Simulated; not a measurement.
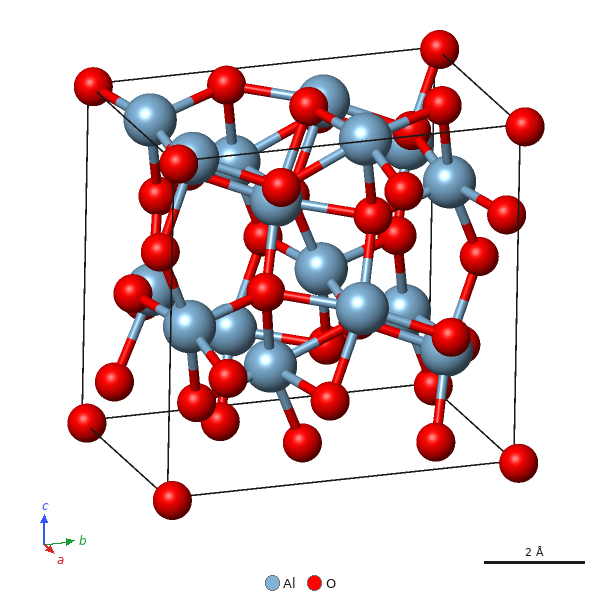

The figure gives a ball-and-stick picture of the atoms, viewed slightly off an axis. The parallelepiped is the supercell. The host is Al₂O₃, in a cell of 40 sites, and the cell is neutral.

**How does this supercell depart from the perfect host?**

An oxygen vacancy. Around the empty site lie four Al at about 1.8 to 2.0 Å.

Results below were computed with DFT PBE, scalar-relativistic, plane waves, PAW; the settings were plane-wave cutoff 420 eV, k-points on a 2×2×2 grid, Gaussian smearing of 0.02 eV, collinear spins.

**Does the defective cell carry a moment?**

No net moment in this solution.

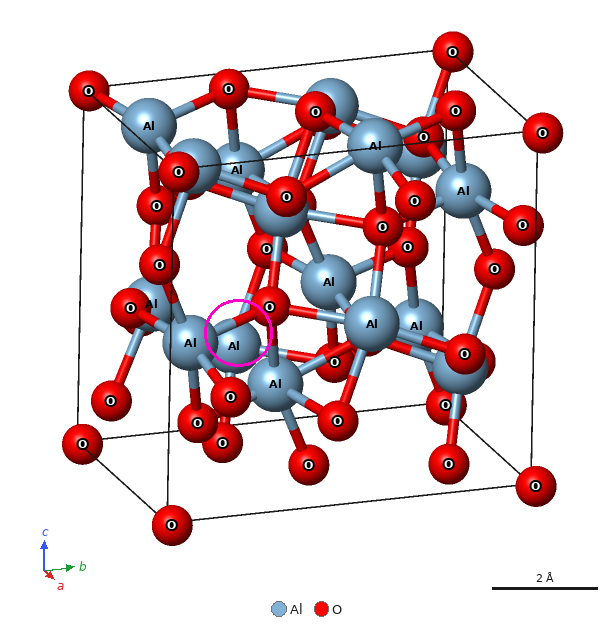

The same cell with a ring at the defect's site.

The atoms were relaxed in the host's cell with the program, DFT PBE, scalar-relativistic, plane waves, PAW.

Run time: the PBE relaxation behind this (39 atoms in its input) took 54 s of wall time on 8 threads of Arm Neoverse V1, with a peak memory of 1.8 GiB. The machine was shared with other jobs. The program was a development build.
